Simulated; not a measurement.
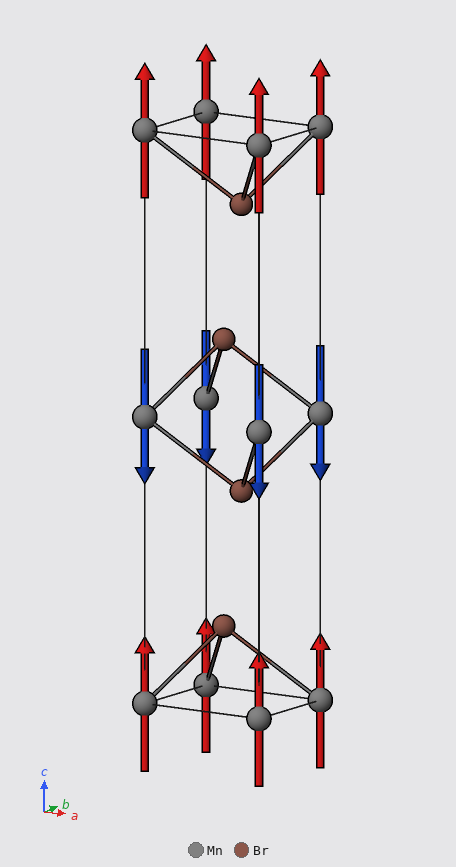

The image is a ball-and-stick drawing of a crystal, viewed slightly off an axis. The frame is the simulation cell; atoms at its boundary are shown with their periodic copies. Arrows are the site magnetic moments above 0.25 μB (those induced on non-metal atoms are left out); longer means larger, and red and blue are up and down (without spin-orbit coupling the axis itself is arbitrary).

This is the state reached for MnBr$_{2}$. Results below were computed with DFT PBE, scalar-relativistic, plane waves, PAW; the settings were a basis cut at 420 eV, a 10×10×3 sampling of the Brillouin zone, Gaussian smearing of 0.05 eV, collinear spins.

Q: Classify the order and state the moments.

A: Antiferromagnetic (within this cell). Site moments: 1 Mn +4.4 μB and 1 Mn −4.4 μB. The net spin moment of the whole cell is 0.0 μB.

Provenance: a structure as deposited in the Crystallography Open Database. Earlier steps of the study, as a rule a relaxation of our own, may have changed the cell and positions, so they can lie some per cent off the listed ones. It was run through an electronic-structure code as a DFT input.

Timing: the PBE single point behind this (6 atoms in its input) took 4.4 s (wall time) on 4 threads of Intel Xeon 6975P-C (Granite Rapids), with a peak memory of 0.77 GiB. Command: `dft run input.yaml --threads 4 --pin off --max-ram 9216MiB --backend cpu --events-out ev --progress --plain --runs-dir out`. The host was shared, and the program was a development build.
